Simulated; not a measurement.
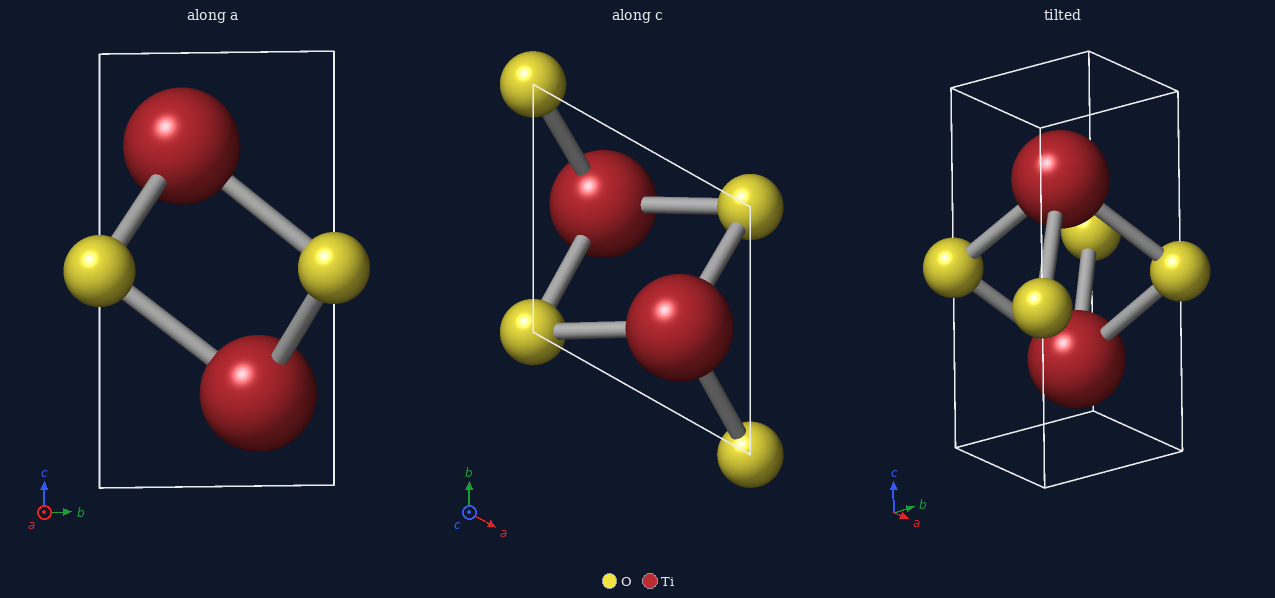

An orthographic ball-and-stick view of the structure, along the a axis, along the c axis and slightly off an axis. Atoms at the boundary of the unit cell (the box) are drawn once for each face, edge or corner they touch.

The box has a = 2.944 Å, b = 2.921 Å, c = 4.708 Å, α = 88.48°, β = 91.82°, γ = 119.47°.

Treated as bonds: O–Ti up to 2.69 Å, Ti–Ti up to 2.84 Å (cut-off distances).

Read off the composition.

Ti2O. The cell holds 2 Ti, 1 O, counting shared atoms by their share.

In how many dimensions do the bonds extend?

The bonds build a three-dimensional framework.

Origin of the cell: a structure as deposited in the Crystallography Open Database. The cell was then strained or its atoms displaced on purpose. It went into a calculation with the program.

At this level of theory the run's own cell isn't at rest (force components up to 2.2 eV/Å), so its distances can differ from those at equilibrium, the more so the softer the solid.

The PBEsol single point behind this (3 atoms in its input) took 37 s (wall time) on one thread of Intel Xeon at 2.5 GHz (Skylake/Cascade Lake), with a peak memory of 0.53 GiB. The host was shared, and the program was a development build.
